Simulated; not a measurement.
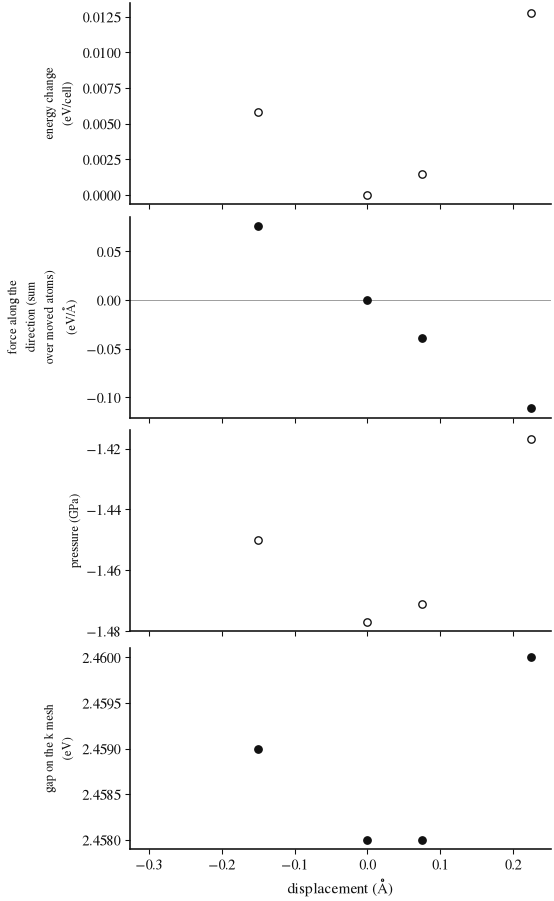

The figure shows the energy change, force along the direction (sum over moved atoms), pressure and gap on the k mesh against displacement for NaI, space group Pmma (No. 51).

Structure:
```yaml
crystal:
  lattice:
    - [4.62221, 0.00000, 0.00000]
    - [0.00000, 4.26970, 0.00000]
    - [0.00000, 0.00000, 7.79838]
  atoms:
    - { symbol: Na, position: [0.25000, 0.50000, 0.27503] }
    - { symbol: Na, position: [0.75000, 0.50000, 0.72497] }
    - { symbol: I, position: [0.25000, 0.00000, 0.74243] }
    - { symbol: I, position: [0.75000, 0.00000, 0.25757] }
```

Calculation: all atoms of one element of a crystal moved along a line, all else fixed, by plane-wave density functional theory with PAW datasets, free energies less that of the undisturbed cell, pressure positive in compression; scalar-relativistic. Level: LDA, no spin polarisation.

- wave cutoff: 420 eV
- k mesh: 6×6×4
- occupations: Gaussian
- smearing width: 0.05 eV
- k shift: (0, 0, 0) (mesh steps)
- start: as given
- moved element: Na
- direction: (−0.5501, 0, 0.8351) (Cartesian unit vector)

The point at displacement −0.300 Å is left out of the plot. What does the calculation give there?

```
displacement (Å)  energy change (eV/cell)  force along the direction (sum over moved atoms) (eV/Å)  pressure (GPa)  gap on the k mesh (eV)
          -0.300                   0.0224                                                   0.1434          -1.371                   2.462
```

Caveats: reference crystal is not relaxed.

Time and hardware: 5 of the runs behind this (LDA single point; inputs of 4 atoms) took 13 to 25 s of wall time each (median 23 s), on one thread (processor not recorded). Launch command: `dft run input.yaml --threads 1 --pin off --max-ram 1228MiB --backend cpu --events-out ev --progress --plain --runs-dir out`. The program was a development build.
